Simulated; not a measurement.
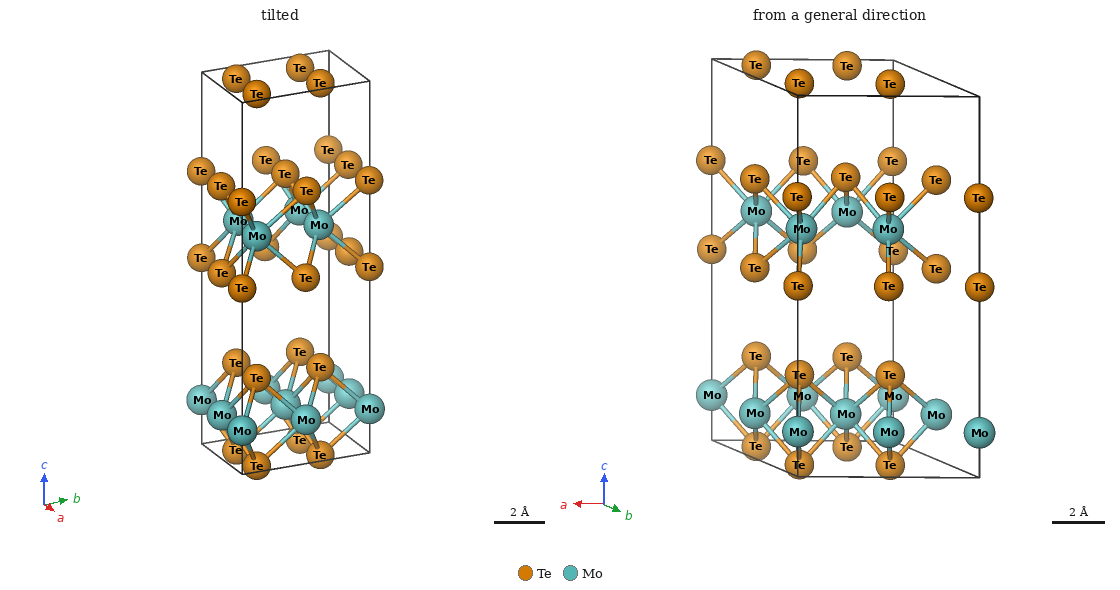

Ball-and-stick drawing of the structure, looking slightly off an axis and from a general direction. The supercell is drawn as a box. The host is Te₂Mo, in a cell of 24 sites, and the cell is neutral.

What defect is present?

A tellurium vacancy. Around the empty site lie three Mo at about 2.7 Å.

Computational set-up: DFT PBE, scalar-relativistic, plane waves, PAW, a basis cut at 420 eV, a 2×2×2 mesh of k-points, Gaussian smearing of 0.01 eV, collinear spins.

Is a magnetic moment found?

No net moment in this solution.

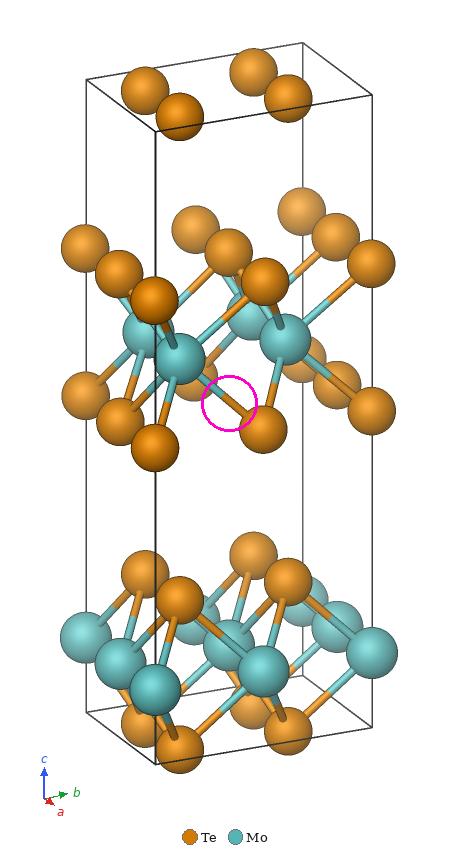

The same cell with a ring at the defect's site.

The atoms were relaxed in the host's cell with DFT PBE, scalar-relativistic, plane waves, PAW.

Timing: the PBE relaxation behind this (23 atoms in its input) needed 4.4 min of wall time on 4 threads of Intel Xeon Platinum 8259CL (Skylake/Cascade Lake), with a peak memory of 3.7 GiB. The machine was shared, so the time is rough. The program was a development build.
